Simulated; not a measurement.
The compound is InGaAs₂ (space group P-4m2, No. 115), taken as the input geometry of an electronic-structure calculation (not necessarily at equilibrium).

```cif
data_structure
_symmetry_space_group_name_H-M 'P-4m2'
_symmetry_Int_Tables_number 115
_cell_length_a 4.2250
_cell_length_b 4.2250
_cell_length_c 5.9621
_cell_angle_alpha 90.000
_cell_angle_beta 90.000
_cell_angle_gamma 90.000
_cell_volume 106.43
loop_
_atom_site_label
_atom_site_type_symbol
_atom_site_symmetry_multiplicity
_atom_site_Wyckoff_symbol
_atom_site_fract_x
_atom_site_fract_y
_atom_site_fract_z
_atom_site_occupancy
In1 In 1 d 0.00000 0.00000 0.50000 1
Ga1 Ga 1 b 0.50000 0.50000 0.00000 1
As1 As 2 g 0.50000 0.00000 0.76848 1
```

Bonds are taken as As–Ga below 2.8 Å and As–In below 3 Å; no other contact counts. Simplification: prune 0- and 1-connected atoms, fold 2-connected ones into links.

Derive the underlying net.

The result is a uninodal 4-connected, three-periodic net: In, Ga and As are 4-connected nodes. It is the dia net, known from diamond, zinc blende and cristobalite. It is a single net, without interpenetration.

```
         node  links  point symbol  coordination sequence
In, Ga and As      4            6⁶             4 12 24 42
```

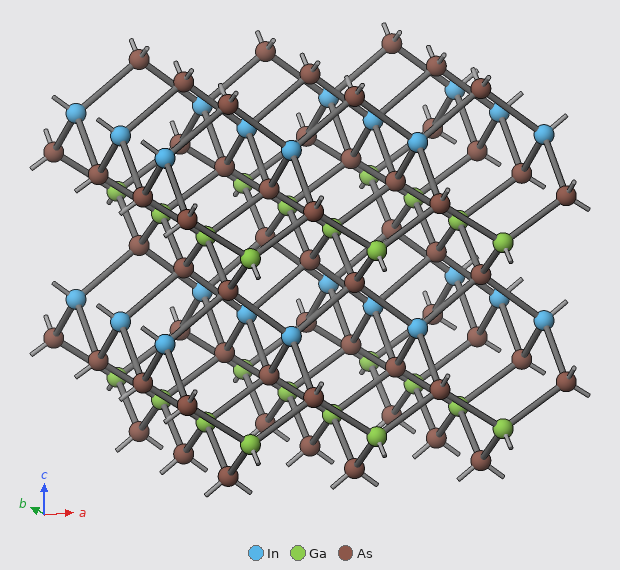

Nodes are coloured by element. Edges to nodes outside the piece are drawn as stubs.

The LDA single point behind this (4 atoms in its input) was stopped at its time limit after 54 s of wall time on one thread (processor not recorded). The program was a development build.
